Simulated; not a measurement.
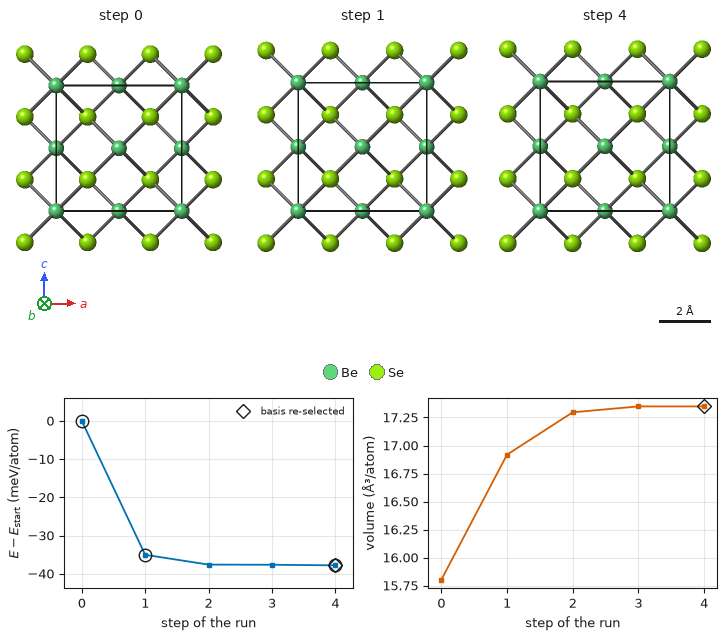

Frames of a relaxation of crystalline BeSe (set up in F-43m), marked on the history of the run. A ball-and-stick model of the conventional cell (4 times the calculation's cell), seen along the b axis. Lengths and directions refer to the drawn axes.

Case: cell and atoms relaxed from 0.97 times the given volume.

These are results of DFT, PBE, PAW with the program's default frozen-core files, scalar-relativistic, not measurements. (plane-wave cutoff 420 eV; k-point mesh 8 × 8 × 8; occupations fermi dirac; smearing width 0.02 eV; no spin polarisation; cell and atoms relaxed; force threshold 0.005 eV/Å; at most 80 steps)

What happens along the run?

No atom moves by more than 0.005 Å relative to the cell. The drawn cell changes as follows: a = b = c 5.019 → 5.177 Å (+3.2 %); the volume changes by +9.8 %. Some distances before and after: Be–Se 2.173 → 2.242 Å. The space group stays F-43m (No. 216). After 3 accepted moves (4 points after the start) the energy has fallen by 37.8 meV per atom. All forces vanish by symmetry, so only the cell relaxes. Pressure: 8.43 GPa at the start and 0.02 GPa at the end. The SCF was repeated once at an unchanged geometry on a basis and grid sized afresh for the cell, which shifted the energy by 0.2 meV per atom at most. Energy changes below include the shifts from bases selected anew. From step 0 to 1: volume +7.1 %, energy −35.0 meV per atom. From step 1 to 4: volume +2.5 %, energy −2.8 meV per atom.

Timing: the run behind this (2 atoms in its input) took 6.8 s (wall time) on one thread (processor not recorded). Launch command: `dft run input.yaml --threads 1 --pin off --max-ram 2048MiB --backend cpu --events-out ev --progress --plain --runs-dir out`. The program was a development build.
